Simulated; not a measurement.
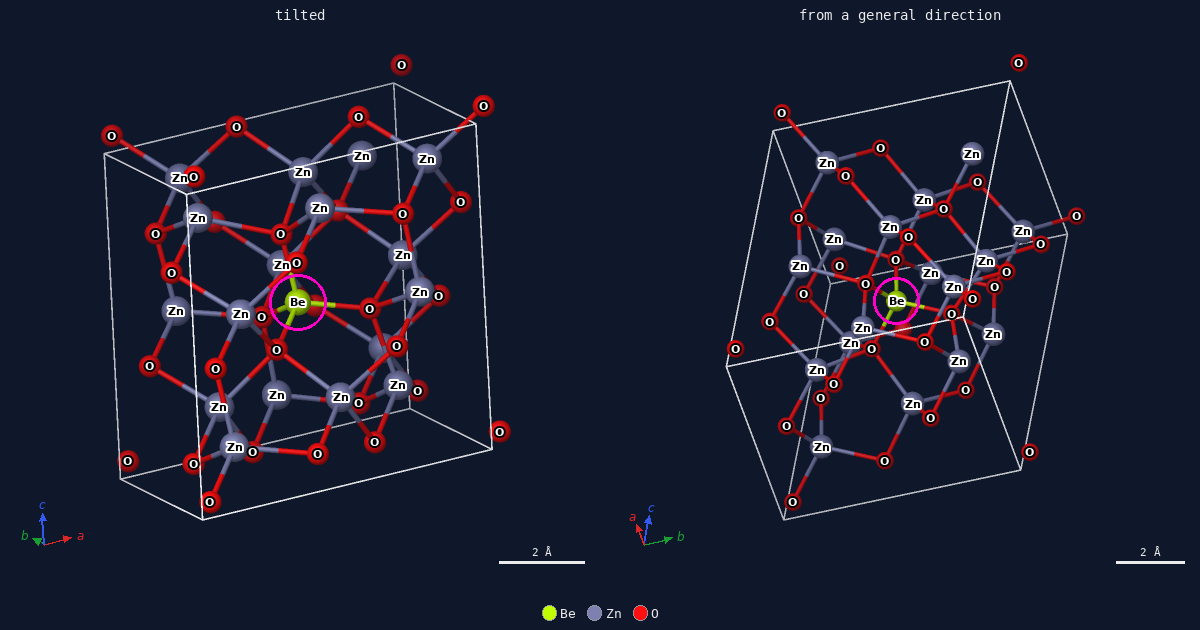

This ball-and-stick model is shown slightly off an axis and from a general direction. The frame is the supercell; atoms at its boundary are shown with their periodic copies. The host is ZnO, in a cell of 36 sites, and the cell is neutral. A ring marks the defect's site.

Q: What defect is present?

A: Beryllium on a zinc site (a substitutional impurity). It is bonded to four O in a tetrahedral arrangement at about 1.7 Å.

The atoms were relaxed in the host's cell with the program, DFT PBE, scalar-relativistic, plane waves, PAW.

Run time: the PBE relaxation behind this (36 atoms in its input) needed 32 s of wall time on 8 threads of Arm Neoverse V1, with a peak memory of 1.2 GiB. The machine was shared, and the program was a development build.
